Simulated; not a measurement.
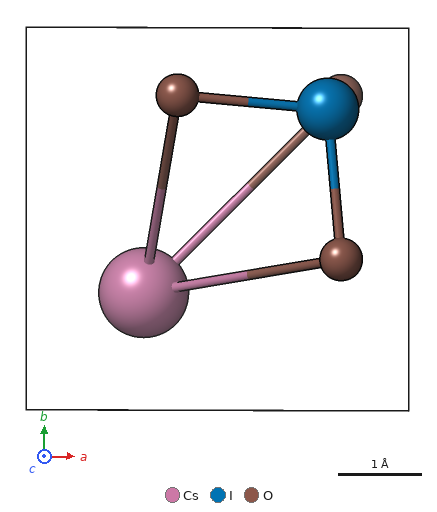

Starting structure of crystalline CsIO3 (set up in R3m). Style: ball-and-stick. Shown: the cell of the calculation, along the c axis.

All numbers below come from an electronic-structure code, DFT PBEsol, scalar-relativistic, plane waves, PAW.

Input
```yaml
crystal:
  lattice:
    - [3.2687265414, 1.8872001486, 2.6560547384]
    - [-3.2687265414, 1.8872001486, 2.6560547384]
    - [0.0, -3.7744002972, 2.6560547384]
  atoms:
    - { symbol: Cs, position: [0.3070515044, 0.3070515044, 0.3070515044] }
    - { symbol: I, position: [0.7882864744, 0.7882864744, 0.7882864744] }
    - { symbol: O, position: [0.8232063519, 0.3954493175, 0.8232063519] }
    - { symbol: O, position: [0.8232063519, 0.8232063519, 0.3954493175] }
    - { symbol: O, position: [0.3954493175, 0.8232063519, 0.8232063519] }
basis:
  ecutwfc: 420
kpoints:
  mp_grid: { grid: [6, 6, 6] }
hamiltonian:
  xc: pbesol
scf:
  occupations: { method: gaussian, width: 0.02 }
output:
  forces: true
  stress: true
  eigenvalues: true
relax:
  adjacent_minimum: "off"
  f_tol: 0.005
  max_steps: 80
  cell: { stress_tol: 0.05 }
```

What does the optimiser find from here?

Answer. After 3 accepted moves (5 points after the start) the energy has fallen by 0.2 meV per atom. Largest force component: 0.037 eV/Å at the start, 0.0029 eV/Å at the end. Pressure: 0.02 GPa at the start and −0.01 GPa at the end. The SCF was repeated twice at an unchanged geometry on a basis and grid sized afresh for the cell, which shifted the energy by less than 0.05 meV per atom at most. The atom that moves furthest relative to the cell is Cs1 (0.011 Å along [−1 −1 −1]). Largest moves by element: Cs 0.011 Å, O 0.009 Å, I 0.004 Å. The drawn cell changes at constant volume: a = b = c unchanged at 4.615 Å, α 90.2° → 89.9°, β 90.2° → 89.9°, γ 90.2° → 89.9°. Near-neighbour distances that change, for instance: Cs1–O3 3.386 → 3.415 Å, Cs1–O3 (another image) 3.181 → 3.170 Å, Cs1–O3 (another image) 3.296 → 3.288 Å. The space group stays R3m (No. 160). The run took roughly 50 core-seconds on a shared host.
